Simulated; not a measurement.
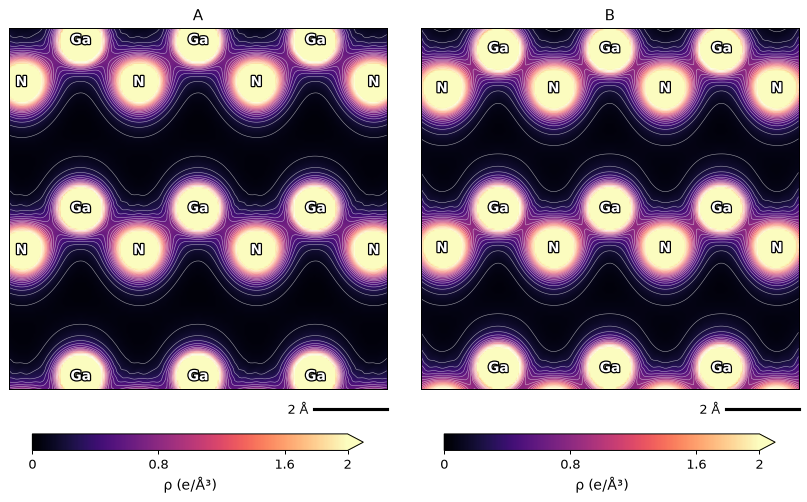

GaN. The valence charge density (pseudo) of two cells that differ in size, on the (011̄) plane of each (indices in the axes of the calculation cell), at one length scale and on one colour scale: A has 12.0 Å³ an atom and B 10.3.

Method: DFT r2SCAN, scalar-relativistic, plane waves, PAW.

Core electrons are frozen (PAW), and the valence fields are smoothed inside the atomic spheres.

The larger cell:

```yaml
crystal:
  lattice:
    - [0.00000, 2.30984, 2.25350]
    - [2.30984, 0.00000, 2.25350]
    - [2.30984, 2.30984, 0.00000]
  atoms:
    - { symbol: Ga, position: [0.00000, 0.00000, 0.00000] }
    - { symbol: N, position: [0.75000, 0.75000, 0.75000] }
```

The smaller cell: a = 3.068 Å, b = 3.068 Å, c = 3.107 Å, α = 59.57°, β = 59.57°, γ = 60.86°.

Q: What does the compression do to the bonding and the properties?

A: From the larger cell to the smaller, the shortest Ga–N contact goes from 1.98 to 1.89 Å, and the density at its midpoint from 0.7 to 0.84 e/Å³; the pressure goes from −10 to 23 GPa; the Kohn–Sham gap goes from 1.7 eV to 2.7 eV.

Timing: of two timed runs behind this (r2SCAN single point; inputs of 2 atoms), the shorter took 16 s of wall time and the longer 17 s, on one thread of Intel Xeon at 2.5 GHz (Skylake/Cascade Lake). The hosts were shared with other jobs. The program was a development build.
